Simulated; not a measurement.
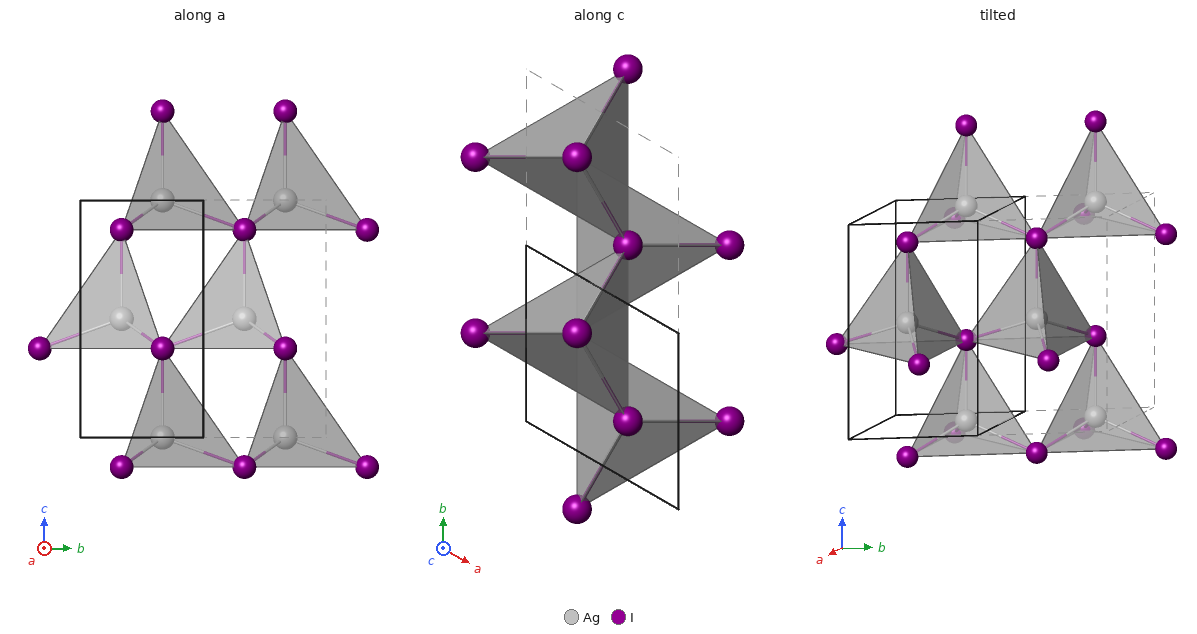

Polyhedral drawing of the structure, looking along the a axis, along the c axis and slightly off an axis. 1×2×1 cells are drawn; the solid outline is the conventional unit cell. A few atoms beyond the faces are included. Cell: a = 4.488 Å, b = 4.488 Å, c = 7.510 Å, α = 90.00°, β = 90.00°, γ = 120.00°.

The compound is AgI. The lattice is primitive hexagonal and the space group P6_3mc (No. 186). Among the common structure types it is wurtzite. Cell content 2 Ag, 2 I; Z = 2. The polyhedra are AgI4 tetrahedra; they share corners. The Ag atoms are each bonded to four I in a tetrahedral arrangement at about 2.8 Å. Each I atom has four Ag in a tetrahedral arrangement at about 2.8 Å around it. The bonds build a three-dimensional framework.

It goes back to a structure as deposited in the Crystallography Open Database. The cell was then strained or its atoms displaced on purpose. An electronic-structure calculation with the program was run on it.

The run behind this (4 atoms in its input) took 3.3 min of wall time on one thread of Arm Neoverse V1, with a peak memory of 0.63 GiB. The host was shared, and the program was a development build.
